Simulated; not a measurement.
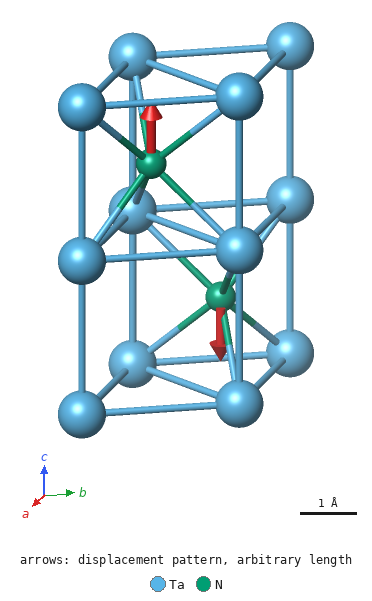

Normal modes of a crystal of TaN relaxed at 3 GPa, at the zone centre. The optical levels lie at 150 (×2), 263, 429 (×2), 511 (×2), 512, 572 cm⁻¹. One mode is drawn. Displacements are drawn as red arrows; their common scale and sign are arbitrary. A ball-and-stick model of the cell of the calculation, seen slightly off an axis.

Computed with DFT PBEsol, scalar-relativistic, plane waves, PAW. (plane-wave cutoff 420 eV; k-point mesh 18 × 18 × 8; occupations fermi dirac; smearing width 0.15 eV; target pressure 3 GPa; no spin polarisation)

The frequencies depend somewhat on the k-mesh and the smearing.

> To which level does it belong?

The level at 572 cm⁻¹. This is the B₁g mode, the highest optical level, silent by symmetry (neither infrared- nor Raman-active). The Ta atoms stay at rest; all motion is along c; atoms of one kind move against one another, with no net shift of their sublattice.

Time and hardware: the PBEsol phonon run behind this took 5 min on one thread of Intel Xeon Platinum 8259CL (Skylake/Cascade Lake), with a peak memory of 2.1 GiB. The host was shared, so the time is rough. The program was a development build.
